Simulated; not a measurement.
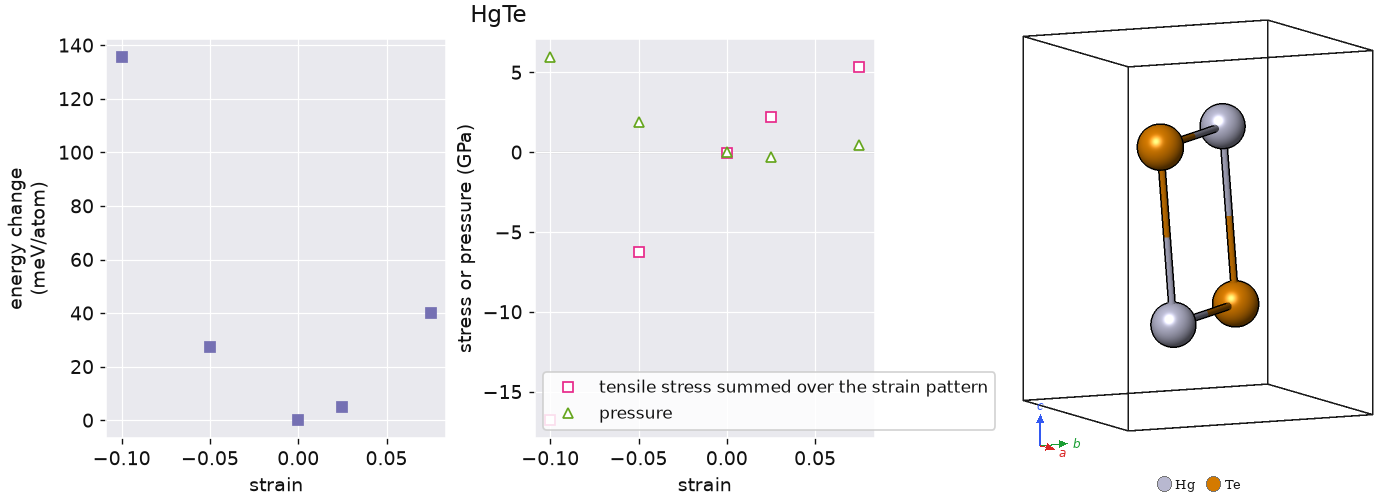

The figure shows the energy change, tensile stress summed over the strain pattern and pressure against strain for HgTe, space group Cmcm (No. 63). The cell is drawn beside the plot.

Structure:
```yaml
crystal:
  lattice:
    - [2.95349, -3.39214, 0.00000]
    - [2.95349, 3.39214, 0.00000]
    - [0.00000, 0.00000, 5.85469]
  atoms:
    - { symbol: Hg, position: [0.32353, 0.67647, 0.75000] }
    - { symbol: Hg, position: [0.67647, 0.32353, 0.25000] }
    - { symbol: Te, position: [0.77004, 0.22996, 0.75000] }
    - { symbol: Te, position: [0.22996, 0.77004, 0.25000] }
```

Calculation: homogeneous strain of a crystal along one Voigt pattern with engineering shear, fractional coordinates fixed, by plane-wave density functional theory with PAW datasets, free energies less that of the undisturbed cell, pressure positive in compression; scalar-relativistic. Level: r2SCAN, no spin polarisation.

wave cutoff 500 eV; k mesh 12×12×8; occupations Gaussian; smearing width 0.15 eV; k shift (0, 0, 0) (mesh steps); start relaxed; strain pattern (1, -1, 0, 0, 0, 0) (xx yy zz yz xz xy with engineering shear).

**Does the undistorted structure sit at the bottom of the curve?**

Yes: the energy rises on both sides of the starting structure, which is therefore a minimum along this path.

**How does the tensile stress summed over the strain pattern vary with strain?**

It rises from −16.8 GPa at strain −0.100 to 5.3 GPa at 0.075, and changes sign near 0.001.

The computed values:

```tsv
strain	energy change (meV/atom)	tensile stress summed over the strain pattern (GPa)	pressure (GPa)
-0.100	136	-16.8	5.968
-0.050	27	-6.3	1.880
0.000	0	-0.1	0.005
0.025	5	2.2	-0.273
0.075	40	5.3	0.472
```

Time and hardware: 5 of the runs behind this (r2SCAN single point; inputs of 4 atoms) needed 15 s to 2.8 min of wall time each (median 1.8 min), on 1 to 2 threads of AMD EPYC 9R45 (Zen 5) or Intel Xeon at 2.7 GHz. Launch command of the longest: `dft run input.yaml --threads 1 --pin off --max-ram 2560MiB --backend cpu --events-out ev --progress --plain --runs-dir out`. The hosts were shared with other jobs. The program was a development build.
